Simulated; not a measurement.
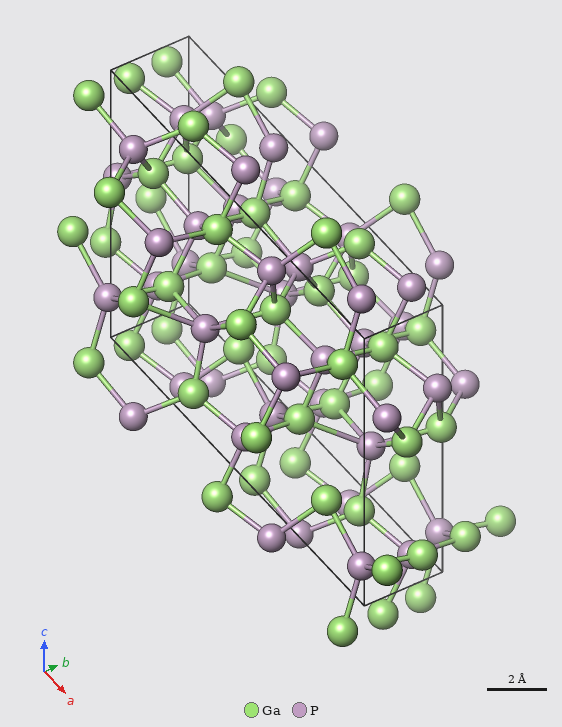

Shown here is a ball-and-stick view of the crystal, taken slightly off an axis. The wireframe shows the conventional unit cell. Periodic images bonded to atoms of the box are shown as well.

Size of the cell: a = 12.788 Å, b = 7.762 Å, c = 9.277 Å, α = 90.00°, β = 133.57°, γ = 90.00°.

Bonds shown: Ga–P up to 2.98 Å (cut-off distances).

The composition is Ga8P7.

> Which crystal system and lattice type is this?

Base-centred monoclinic.

> How far does the bonding extend?

The bonds build a three-dimensional framework.

> How many bonds does each kind of atom form?

Coordination numbers from the bonds drawn: Ga 2 to 4 (mean 3.6) and P 4 to 5 (mean 4.1).

The structure was taken from a structure listed in the Materials Project. Later steps of the study changed the cell or its atoms. The atoms were relaxed in a fixed cell with the program, DFT PBE, scalar-relativistic, plane waves, PAW.

The PBE relaxation behind this (15 atoms in its input) took 3.5 min of wall time on 4 threads of Arm Neoverse V2, with a peak memory of 1.2 GiB. The host was shared, and the program was a development build.
